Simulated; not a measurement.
## Run report: C, geometry relaxation (part 1 of 2)

C (P6₃mc, 12 atoms in the cell), computed with DFT LDA, scalar-relativistic, plane waves, PAW, PAW set soft_1, no spin polarisation.

The structure derives from a Materials Project entry.

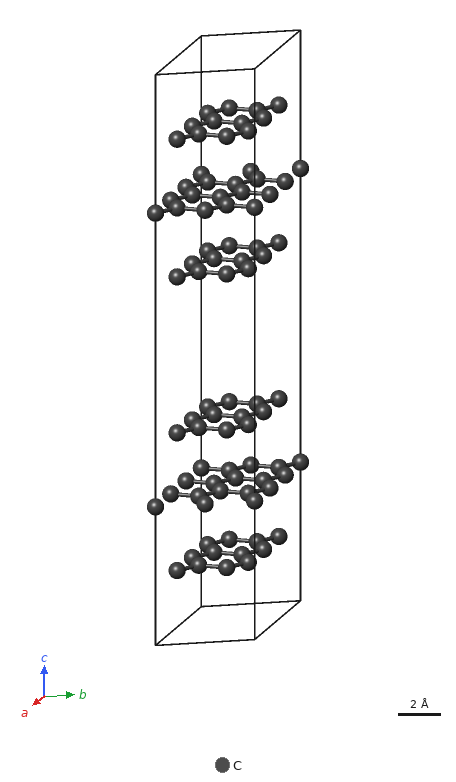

*The input geometry (ball-and-stick view of the 3 × 2 repeat of the cell, with the vacuum cut short, seen slightly off an axis).*

### Key numbers

- outcome: converged
- space group (tolerance 0.01 Å): P6₃mc (186) → P6₃/mmc (194)
- electrons treated: 48
- free energy: −2915.7773 eV
- Fermi energy: 3.395 eV
- gap on the k-point mesh: 0.008 eV
- pressure: 0.00 GPa
- final volume: 150.54 Å³
- largest force (length of the vector) at the end: under 0.001 eV/Å
- final cell: a = 2.445 Å, b = 2.445 Å, c = 29.088 Å, α = 90.00°, β = 90.00°, γ = 120.00°
- hardware: 4 threads of AMD EPYC (Zen 3), 32 GiB of memory available, shared host
- wall time: 84 s (CPU time 5.5 min)
- peak memory: 0.82 GiB

### Notes

Warnings of the run: the PAW datasets were made with another functional.

### Input
```yaml
crystal:
  lattice:
    - [2.4562499605, 0.0, 0.0]
    - [-1.2281249803, 2.1271748638, 0.0]
    - [0.0, 0.0, 29.4918787]
  atoms:
    - { symbol: C, position: [0.66666667, 0.33333333, 0.9983718] }
    - { symbol: C, position: [0.66666667, 0.33333333, 0.49837191] }
    - { symbol: C, position: [0.66666667, 0.33333333, 0.73278795] }
    - { symbol: C, position: [0.66666667, 0.33333333, 0.23279033] }
    - { symbol: C, position: [0.0, 0.0, 0.61583799] }
    - { symbol: C, position: [0.33333333, 0.66666667, 0.23278795] }
    - { symbol: C, position: [0.0, 0.0, 0.11583799] }
    - { symbol: C, position: [0.66666667, 0.33333333, 0.61584001] }
    - { symbol: C, position: [0.33333333, 0.66666667, 0.73279033] }
    - { symbol: C, position: [0.33333333, 0.66666667, 0.11584001] }
    - { symbol: C, position: [0.33333333, 0.66666667, 0.4983718] }
    - { symbol: C, position: [0.33333333, 0.66666667, 0.99837191] }
basis:
  ecutwfc: 520.0
kpoints:
  mp_grid: { grid: [18, 18, 2] }
hamiltonian:
  xc: lda
  pseudopotentials: { kind: paw, paw: { folder: soft_1 } }
scf:
  occupations: { method: gaussian, width: 0.1 }
output:
  forces: true
  stress: true
  eigenvalues: true
relax:
  adjacent_minimum: "off"
  f_tol: 0.005
  max_steps: 80
  cell: { stress_tol: 0.05 }
```

Command:
```bash
dft run input.yaml --threads 4 --pin off --max-ram 8192MiB --backend cpu --events-out ev --progress --plain --runs-dir out
```

### The program's output
```
Warning: [file] the record states the generating functional pbe (its physics header spells it `PBE`), which answers neither for hamiltonian.xc's functional nor for the lda family's — results may be inconsistent (PPs are generated against a specific XC)
Engine: dft, x86_64-unknown-linux-gnu
Pseudopotentials: kind: paw
Pseudopotential: C, paw, valence charge 4, recommended cutoff 420 eV (normal), [file]
Functional definition: SPW92
  exchange = slater_x
  correlation = pw_c
Crystal: 12 atoms, lattice volume = 154.091 Å³
Basis set: ecut = 520 eV, 4171 PW (Γ)
Bands: 36, of which v1, the nominal top of the filled ones, is band 24 counted from 1 (23 counted from 0)
Symmetry: 12 space group operations
Space group: P63mc (ITA 186), of the structure as read, at distance tolerance 5.4e-5 Å
k-points: 74 of 648
Non-local potential: C, projectors of the file, l = 0: 2, l = 1: 2, l = 2: 1
PAW form: soft (Blöchl's): semilocal exchange-correlation on the pseudo side does not see the compensation charge
PAW frozen core: C, regenerated for the run's functional, and the local potential with it (the file was generated under x = pbe(κ = 0.804, μ = 0.2195149727645171), c = pbe(β = 0.06672455060314922))
PAW one-centre angular grid: C, 110 points (default); XC on 64 Gauss nodes
Initial density: superposition of atomic densities (neutral atoms: chi_scale 0, normalization atom)
Initial wavefunctions: pseudopotential atomic-orbital guess
Functional: x = slater, c = lda
SCF iter   1: F=—  HF=-2923.248567 eV  |F-HF|=—  |Δ(HF+E_count)|=         —  Δρ=1.09e-1  dr2=1.61e1  ethr=3.10e-3  ⟨swp⟩=9.9  Hψ=15602  notcnv=0  defer=16
preconditioner: auto → LDOS  [metal: Δε(μ)=0.037 eV  Ē_g=16.367 eV  σ=0.100 eV  W_gap=0.20  n_scr=20 (ndim 8)  ℏωp=20.7 eV  f_vac=0.284  D(μ)=0.54/eV (n_scr^D=6)  β→1.0]
SCF iter   2: F=—  HF=-2917.123481 eV  |F-HF|=—  |Δ(HF+E_count)|=    6.13e0  Δρ=4.18e-2  dr2=2.91e0  ethr=3.10e-3  ⟨swp⟩=5.1  Hψ=7767  notcnv=0  defer=461
SCF iter   3: F=—  HF=-2915.774024 eV  |F-HF|=—  |Δ(HF+E_count)|=    1.35e0  Δρ=6.30e-3  dr2=6.75e-2  ethr=3.10e-3  ⟨swp⟩=3.4  Hψ=5763  notcnv=0  defer=464
SCF iter   4: F=—  HF=-2915.755987 eV  |F-HF|=—  |Δ(HF+E_count)|=   1.80e-2  Δρ=3.90e-3  dr2=2.28e-2  ethr=1.41e-4  ⟨swp⟩=2.5  Hψ=5145  notcnv=0  defer=463
SCF iter   5: F=—  HF=-2915.750363 eV  |F-HF|=—  |Δ(HF+E_count)|=   5.62e-3  Δρ=1.05e-3  dr2=1.68e-3  ethr=4.76e-5  ⟨swp⟩=2.4  Hψ=3824  notcnv=0  defer=462
SCF iter   6: F=—  HF=-2915.749992 eV  |F-HF|=—  |Δ(HF+E_count)|=   3.71e-4  Δρ=1.85e-4  dr2=4.06e-5  ethr=3.51e-6  ⟨swp⟩=2.5  Hψ=4126  notcnv=0  defer=462
SCF iter   7: F=—  HF=-2915.749946 eV  |F-HF|=—  |Δ(HF+E_count)|=   4.65e-5  Δρ=2.98e-5  dr2=8.77e-7  ethr=8.45e-8  ⟨swp⟩=2.1  Hψ=3934  notcnv=0  defer=462
iter 8 did not close the SCF: its close was put off until two iterations running show no level that it waits for move by more than its bar (scf_convergence_deferred on its scf_iter line)
SCF iter   8: F=-2915.749946 eV  HF=-2915.749946 eV  |F-HF|=2.81e-8  |Δ(HF+E_count)|=   3.56e-8  Δρ=4.90e-6  dr2=4.22e-8  ethr=2.08e-10  ⟨swp⟩=42.3  Hψ=26743  notcnv=0
iter 9 did not close the SCF: its close was put off until two iterations running show no level that it waits for move by more than its bar (scf_convergence_deferred on its scf_iter line)
SCF iter   9: F=-2915.749946 eV  HF=-2915.749946 eV  |F-HF|=1.74e-9  |Δ(HF+E_count)|=   5.52e-9  Δρ=1.75e-6  dr2=3.47e-9  ethr=8.79e-11  ⟨swp⟩=11.0  Hψ=9469  notcnv=0
SCF iter  10: F=-2915.749946 eV  HF=-2915.749946 eV  |F-HF|=3.18e-12  |Δ(HF+E_count)|=  1.49e-10  Δρ=3.28e-7  dr2=8.18e-11  ethr=7.22e-12  ⟨swp⟩=6.6  Hψ=7291  notcnv=0
the search or the solves at the SCF's close seem to have found levels that the self-consistency loop had missed (the run counts 1). By its estimate they hold under 1e-12 electrons; where the run keeps them, the occupations were computed again with them
SCF 1 converged in 10 iterations: F = -2915.749946 eV  dr2 = 8.18e-11
  greatest PAW one-centre occupation: 0.669 electrons in one spin orbital (limit 2), on the C atom at site 9 (counted from 0), in its partial waves of l = 0
relax step   1: F+E_penalty+E_count = -2915.74994580 eV  Δ(F+E_penalty+E_count) = +0.000e0 eV  max|allowed force component| = 2.118e-2 eV/Å  Δτ_max = 0.0000 Å  P = -2.861 GPa  Ω = 154.091 Å³  (10 SCF iters, dr2 threshold 1.00e-7 eV, accepted)
Crystal: 12 atoms, lattice volume = 151.006 Å³
Basis set: ecut = 520 eV, 4099 PW (Γ)
Initial density: handed on by an earlier stage of this run
Initial wavefunctions: those handed on with the density
SCF iter   1: F=—  HF=-2916.280255 eV  |F-HF|=—  |Δ(HF+E_count)|=         —  Δρ=3.43e-2  dr2=1.50e0  ethr=3.10e-3  ⟨swp⟩=8.6  Hψ=11780  notcnv=0  defer=32
preconditioner: auto → LDOS  [metal: Δε(μ)=0.015 eV  Ē_g=15.515 eV  σ=0.100 eV  W_gap=0.08  n_scr=20 (ndim 8)  ℏωp=20.9 eV  f_vac=0.328  D(μ)=0.54/eV (n_scr^D=6)  β→1.0]
SCF iter   2: F=—  HF=-2916.289409 eV  |F-HF|=—  |Δ(HF+E_count)|=   9.15e-3  Δρ=1.90e-2  dr2=1.80e0  ethr=3.10e-3  ⟨swp⟩=2.9  Hψ=5498  notcnv=0  defer=468
SCF iter   3: F=—  HF=-2915.787361 eV  |F-HF|=—  |Δ(HF+E_count)|=   5.02e-1  Δρ=3.03e-3  dr2=4.76e-2  ethr=3.10e-3  ⟨swp⟩=2.7  Hψ=4217  notcnv=0  defer=465
SCF iter   4: F=—  HF=-2915.775336 eV  |F-HF|=—  |Δ(HF+E_count)|=   1.20e-2  Δρ=1.19e-3  dr2=6.60e-3  ethr=9.92e-5  ⟨swp⟩=2.4  Hψ=4321  notcnv=0  defer=433
SCF iter   5: F=—  HF=-2915.773606 eV  |F-HF|=—  |Δ(HF+E_count)|=   1.73e-3  Δρ=4.01e-4  dr2=1.35e-4  ethr=1.38e-5  ⟨swp⟩=2.0  Hψ=2689  notcnv=0  defer=431
SCF iter   6: F=—  HF=-2915.773585 eV  |F-HF|=—  |Δ(HF+E_count)|=   2.09e-5  Δρ=1.99e-4  dr2=4.68e-5  ethr=2.82e-7  ⟨swp⟩=2.0  Hψ=4038  notcnv=0  defer=431
SCF iter   7: F=—  HF=-2915.773577 eV  |F-HF|=—  |Δ(HF+E_count)|=   8.70e-6  Δρ=4.41e-5  dr2=9.48e-6  ethr=9.75e-8  ⟨swp⟩=2.0  Hψ=3995  notcnv=0  defer=431
SCF iter   8: F=-2915.773575 eV  HF=-2915.773575 eV  |F-HF|=9.96e-8  |Δ(HF+E_count)|=   1.95e-6  Δρ=1.24e-5  dr2=1.91e-7  ethr=2.50e-9  ⟨swp⟩=18.1  Hψ=17866  notcnv=0
SCF 2 converged in 8 iterations: F = -2915.773575 eV  dr2 = 1.91e-7
  greatest PAW one-centre occupation: 0.671 electrons in one spin orbital (limit 2), on the C atom at site 9 (counted from 0), in its partial waves of l = 0
relax step   2: F+E_penalty+E_count = -2915.77357472 eV  Δ(F+E_penalty+E_count) = -2.363e-2 eV  max|allowed force component| = 1.337e-2 eV/Å  Δτ_max = 0.1480 Å  P = -0.834 GPa  Ω = 151.006 Å³  energy of the carried Pulay correction = +7.447e-5 eV  (8 SCF iters, dr2 threshold 1.20e-6 eV, accepted)
Crystal: 12 atoms, lattice volume = 151.267 Å³
iter 1 solved again at ethr=6.74e-4 eV; its pass at ethr=3.10e-3 eV (dr2=3.24e-1 eV) is discarded
SCF iter   1: F=—  HF=-2915.881204 eV  |F-HF|=—  |Δ(HF+E_count)|=         —  Δρ=1.58e-2  dr2=3.24e-1  ethr=6.74e-4  ⟨swp⟩=1.5  Hψ=13087  notcnv=0  defer=4
preconditioner: auto → LDOS  [metal: Δε(μ)=0.008 eV  Ē_g=15.377 eV  σ=0.100 eV  W_gap=0.05  n_scr=20 (ndim 8)  ℏωp=20.9 eV  f_vac=0.313  D(μ)=0.55/eV (n_scr^D=6)  β→1.0]
SCF iter   2: F=—  HF=-2915.893328 eV  |F-HF|=—  |Δ(HF+E_count)|=   1.21e-2  Δρ=9.00e-3  dr2=4.05e-1  ethr=6.74e-4  ⟨swp⟩=4.2  Hψ=7383  notcnv=0  defer=152
SCF iter   3: F=—  HF=-2915.778769 eV  |F-HF|=—  |Δ(HF+E_count)|=   1.15e-1  Δρ=1.32e-3  dr2=1.05e-2  ethr=6.74e-4  ⟨swp⟩=2.9  Hψ=4598  notcnv=0  defer=236
SCF iter   4: F=—  HF=-2915.776535 eV  |F-HF|=—  |Δ(HF+E_count)|=   2.23e-3  Δρ=4.14e-4  dr2=1.58e-4  ethr=2.20e-5  ⟨swp⟩=2.2  Hψ=3523  notcnv=0  defer=236
SCF iter   5: F=—  HF=-2915.776472 eV  |F-HF|=—  |Δ(HF+E_count)|=   6.33e-5  Δρ=1.50e-4  dr2=2.55e-5  ethr=3.28e-7  ⟨swp⟩=2.0  Hψ=4322  notcnv=0  defer=250
SCF iter   6: F=—  HF=-2915.776467 eV  |F-HF|=—  |Δ(HF+E_count)|=   4.56e-6  Δρ=5.27e-5  dr2=2.97e-6  ethr=5.31e-8  ⟨swp⟩=2.0  Hψ=4005  notcnv=0  defer=250
iter 7 did not close the SCF: its close was put off until two iterations running show no level that it waits for move by more than its bar (scf_convergence_deferred on its scf_iter line)
SCF iter   7: F=-2915.776466 eV  HF=-2915.776466 eV  |F-HF|=1.17e-7  |Δ(HF+E_count)|=   4.77e-7  Δρ=1.39e-5  dr2=2.01e-7  ethr=2.50e-9  ⟨swp⟩=18.1  Hψ=15738  notcnv=0
SCF iter   8: F=-2915.776466 eV  HF=-2915.776466 eV  |F-HF|=7.72e-9  |Δ(HF+E_count)|=   2.77e-8  Δρ=2.61e-6  dr2=1.12e-8  ethr=4.19e-10  ⟨swp⟩=2.9  Hψ=9222  notcnv=0
SCF 3 converged in 8 iterations: F = -2915.776466 eV  dr2 = 1.12e-8
  greatest PAW one-centre occupation: 0.672 electrons in one spin orbital (limit 2), on the C atom at site 9 (counted from 0), in its partial waves of l = 0
relax step   3: F+E_penalty+E_count = -2915.77646645 eV  Δ(F+E_penalty+E_count) = -2.892e-3 eV  max|allowed force component| = 1.192e-2 eV/Å  Δτ_max = 0.0717 Å  P = +0.222 GPa  Ω = 151.267 Å³  energy of the carried Pulay correction = +6.811e-5 eV  (8 SCF iters, dr2 threshold 1.20e-6 eV, accepted)
Crystal: 12 atoms, lattice volume = 150.664 Å³
iter 1 solved again at ethr=3.28e-5 eV; its pass at ethr=3.10e-3 eV (dr2=1.57e-2 eV) is discarded
SCF iter   1: F=—  HF=-2915.782547 eV  |F-HF|=—  |Δ(HF+E_count)|=         —  Δρ=3.52e-3  dr2=1.62e-2  ethr=3.28e-5  ⟨swp⟩=2.1  Hψ=11498  notcnv=0
preconditioner: auto → LDOS  [metal: Δε(μ)=0.009 eV  Ē_g=15.387 eV  σ=0.100 eV  W_gap=0.05  n_scr=20 (ndim 8)  ℏωp=21.0 eV  f_vac=0.315  D(μ)=0.55/eV (n_scr^D=6)  β→1.0]
SCF iter   2: F=—  HF=-2915.784315 eV  |F-HF|=—  |Δ(HF+E_count)|=   1.77e-3  Δρ=2.16e-3  dr2=2.46e-2  ethr=3.28e-5  ⟨swp⟩=2.7  Hψ=5404  notcnv=0
SCF iter   3: F=—  HF=-2915.777399 eV  |F-HF|=—  |Δ(HF+E_count)|=   6.92e-3  Δρ=3.05e-4  dr2=1.66e-4  ethr=3.28e-5  ⟨swp⟩=2.0  Hψ=3708  notcnv=0
SCF iter   4: F=—  HF=-2915.777330 eV  |F-HF|=—  |Δ(HF+E_count)|=   6.91e-5  Δρ=5.69e-5  dr2=4.41e-6  ethr=3.46e-7  ⟨swp⟩=2.4  Hψ=4360  notcnv=0
SCF iter   5: F=—  HF=-2915.777329 eV  |F-HF|=—  |Δ(HF+E_count)|=   8.70e-7  Δρ=1.99e-5  dr2=4.46e-7  ethr=7.43e-10  ⟨swp⟩=13.6  Hψ=15666  notcnv=0
SCF iter   6: F=-2915.777329 eV  HF=-2915.777329 eV  |F-HF|=1.83e-8  |Δ(HF+E_count)|=   6.59e-8  Δρ=4.67e-6  dr2=2.78e-8  ethr=7.43e-10  ⟨swp⟩=4.9  Hψ=9318  notcnv=0
the search or the solves at the SCF's close seem to have found levels that the self-consistency loop had missed (the run counts 1). By its estimate they hold under 1e-12 electrons; where the run keeps them, the occupations were computed again with them
SCF 4 converged in 6 iterations: F = -2915.777329 eV  dr2 = 2.78e-8
relax step   4: F+E_penalty+E_count = -2915.77732900 eV  Δ(F+E_penalty+E_count) = -8.626e-4 eV  max|allowed force component| = 1.706e-2 eV/Å  Δτ_max = 0.0153 Å  P = -0.005 GPa  Ω = 150.664 Å³  energy of the carried Pulay correction = +8.284e-5 eV  (6 SCF iters, dr2 threshold 3.57e-7 eV, accepted)
Crystal: 12 atoms, lattice volume = 150.544 Å³
iter 1 solved again at ethr=1.34e-6 eV; its pass at ethr=3.10e-3 eV (dr2=6.42e-4 eV) is discarded
SCF iter   1: F=—  HF=-2915.777622 eV  |F-HF|=—  |Δ(HF+E_count)|=         —  Δρ=7.05e-4  dr2=6.53e-4  ethr=1.34e-6  ⟨swp⟩=2.2  Hψ=10631  notcnv=0
preconditioner: auto → LDOS  [metal: Δε(μ)=0.008 eV  Ē_g=15.383 eV  σ=0.100 eV  W_gap=0.05  n_scr=20 (ndim 8)  ℏωp=21.0 eV  f_vac=0.315  D(μ)=0.55/eV (n_scr^D=6)  β→1.0]
SCF iter   2: F=—  HF=-2915.777697 eV  |F-HF|=—  |Δ(HF+E_count)|=   7.47e-5  Δρ=4.36e-4  dr2=1.00e-3  ethr=1.34e-6  ⟨swp⟩=2.6  Hψ=4605  notcnv=0
SCF iter   3: F=—  HF=-2915.777412 eV  |F-HF|=—  |Δ(HF+E_count)|=   2.85e-4  Δρ=6.25e-5  dr2=7.06e-6  ethr=1.34e-6  ⟨swp⟩=2.0  Hψ=3673  notcnv=0
SCF iter   4: F=—  HF=-2915.777379 eV  |F-HF|=—  |Δ(HF+E_count)|=   3.37e-5  Δρ=9.68e-6  dr2=7.70e-8  ethr=1.47e-8  ⟨swp⟩=2.1  Hψ=3997  notcnv=0
SCF iter   5: F=-2915.777379 eV  HF=-2915.777379 eV  |F-HF|=1.27e-8  |Δ(HF+E_count)|=   9.30e-9  Δρ=3.05e-6  dr2=1.66e-8  ethr=3.79e-11  ⟨swp⟩=9.7  Hψ=13599  notcnv=0
SCF 5 converged in 5 iterations: F = -2915.777379 eV  dr2 = 1.66e-8
relax step   5: F+E_penalty+E_count = -2915.77737861 eV  Δ(F+E_penalty+E_count) = -4.961e-5 eV  max|allowed force component| = 4.794e-4 eV/Å  Δτ_max = 0.0033 Å  P = -0.002 GPa  Ω = 150.544 Å³  energy of the carried Pulay correction = +8.575e-5 eV  (5 SCF iters, dr2 threshold 1.82e-8 eV, accepted)
Initial wavefunctions: pseudopotential atomic-orbital guess (no wavefunctions were taken with the density)
iter 1 solved again at ethr=2.49e-7 eV; its pass at ethr=3.10e-3 eV (dr2=1.20e-4 eV) is discarded
SCF iter   1: F=—  HF=-2915.777333 eV  |F-HF|=—  |Δ(HF+E_count)|=         —  Δρ=9.97e-6  dr2=2.85e-8  ethr=2.49e-7  ⟨swp⟩=4.5  Hψ=25840  notcnv=0  defer=9
eigensolver tolerance schedule: the retry pair's looser diagonalisation over-reported the residual by 4202.01 of it (diagonalisation noise at 0.51 of the residual, at the tolerance the schedule requests for it); recorded, not acted on — ethr = c·dr2/N_el stays at c = 1.0e-1
preconditioner: auto → LDOS  [metal: Δε(μ)=0.008 eV  Ē_g=15.385 eV  σ=0.100 eV  W_gap=0.05  n_scr=20 (ndim 8)  ℏωp=21.0 eV  f_vac=0.315  D(μ)=0.55/eV (n_scr^D=6)  β→1.0]
SCF iter   2: F=—  HF=-2915.777296 eV  |F-HF|=—  |Δ(HF+E_count)|=   3.77e-5  Δρ=3.82e-6  dr2=3.10e-8  ethr=5.93e-11  ⟨swp⟩=3.2  Hψ=5846  notcnv=0  defer=1
SCF iter   3: F=—  HF=-2915.777296 eV  |F-HF|=—  |Δ(HF+E_count)|=   7.85e-9  Δρ=1.49e-6  dr2=3.28e-9  ethr=5.93e-11  ⟨swp⟩=2.0  Hψ=4385  notcnv=0  defer=1
SCF iter   4: F=—  HF=-2915.777296 eV  |F-HF|=—  |Δ(HF+E_count)|=  8.19e-10  Δρ=2.85e-7  dr2=3.55e-10  ethr=6.82e-12  ⟨swp⟩=2.0  Hψ=4357  notcnv=0  defer=1
SCF iter   5: F=-2915.777296 eV  HF=-2915.777296 eV  |F-HF|=4.09e-12  |Δ(HF+E_count)|=  9.19e-11  Δρ=3.68e-8  dr2=3.50e-12  ethr=1.00e-12  ⟨swp⟩=26.7  Hψ=15492  notcnv=0
the search or the solves at the SCF's close seem to have found levels that the self-consistency loop had missed (the run counts 1). By its estimate they hold under 1e-12 electrons; where the run keeps them, the occupations were computed again with them
SCF 6 converged in 5 iterations: F = -2915.777296 eV  dr2 = 3.50e-12
relax step   6: F+E_penalty+E_count = -2915.77729577 eV  Δ(F+E_penalty+E_count) = +8.284e-5 eV  max|allowed force component| = 4.556e-4 eV/Å  Δτ_max = 0.0000 Å  P = -0.001 GPa  Ω = 150.544 Å³  stress off target by 3.01e-3 GPa  SCF on the basis re-selected at this cell (its energy is not comparable with the rows above)  (5 SCF iters)
```

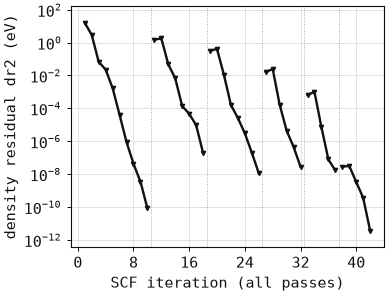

*Convergence of the self-consistent field: density residual dr2 against the SCF iteration. The dotted lines part the SCF passes of the relaxation: geometry steps, rejected trials and re-solves on a re-selected basis.*

The 6 passes take 5 to 10 iterations each, 42 in all.
